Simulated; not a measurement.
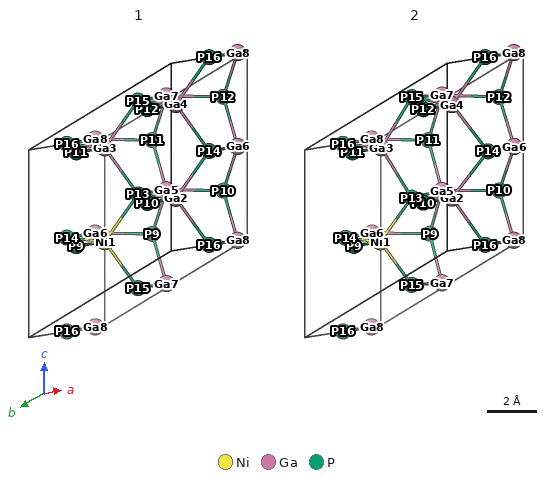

Two geometries of a defect cell of composition Ga$_{7}$NiP$_{8}$, drawn at one scale. One is the start of a relaxation, the other its converged end. A ball-and-stick model of the cell of the calculation (origin shifted), seen from a free direction.

Computed with an electronic-structure code, DFT PBE, scalar-relativistic, plane waves, PAW. (plane-wave cutoff 420 eV; k-point mesh 2 × 2 × 2; occupations gaussian; smearing width 0.01 eV; collinear spin; atoms relaxed in a fixed cell; force threshold 0.025 eV/Å; at most 45 steps)

Question: Which geometry has the lower energy?

Answer: Structure 2 is the relaxed one. Case: Ni on a Ga site (b), charge +0, atoms relaxed at the host's cell. The largest moves, 0.17 Å, are those of P13, P14 and P15. P15 goes roughly along [−1 1 2]. By element the largest moves are P 0.17 Å, Ni 0.04 Å, Ga 0.04 Å. The cell doesn't change. Some distances before and after: Ni1–P9 2.392 → 2.216 Å, Ni1–P13 2.381 → 2.228 Å, Ga2–P13 2.381 → 2.434 Å, Ga5–P13 2.392 → 2.441 Å. Bond angles that change, for instance: P14–Ga4–P15 109.2° → 117.3°, Ni1–P15–Ga7 109.8° → 113.8°, Ga3–P15–Ga4 109.2° → 105.1°. Over 5 geometry steps the energy falls by 0.407 eV per cell of the calculation. The largest force component goes from 1.1 to 0.0083 eV/Å. The run took 79 s on 4 threads of Arm Neoverse N1, with other jobs on the host, peak memory 1 GiB.

Limits of the set-up: the k-point mesh may be coarse for a cell with partly filled bands; the periodic images lie only 6.4 Å apart, so the values are limited by the cell's size.
